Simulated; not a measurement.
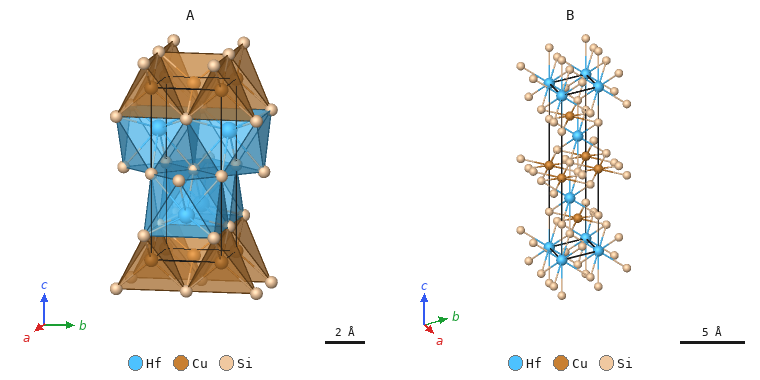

Two structures of HfCuSi2, each relaxed to rest (conventional cells in solid outline, small ones repeated, not to one scale). Method: DFT PBE, scalar-relativistic, plane waves, PAW, without spin polarisation.

**Describe A and B.**

A: 8 atoms a cell on a primitive tetragonal lattice, P4/nmm. B: 12 atoms a cell on a rhombohedral (trigonal R) lattice, R-3m.

**A or B: which is lower in energy?**

A is lower, by 294 meV/atom at this level of theory (energies at zero smearing). Volumes: A 15.3, B 15.4 Å³/atom.

One or both may be structure types tried for this composition rather than known phases.

Run times: of two timed runs behind this (PBE cell relaxation), the shorter took 97 s of wall time and the longer 4.1 min, on one thread of Arm Neoverse V1 or Arm Neoverse V2. Shared hosts; development build.
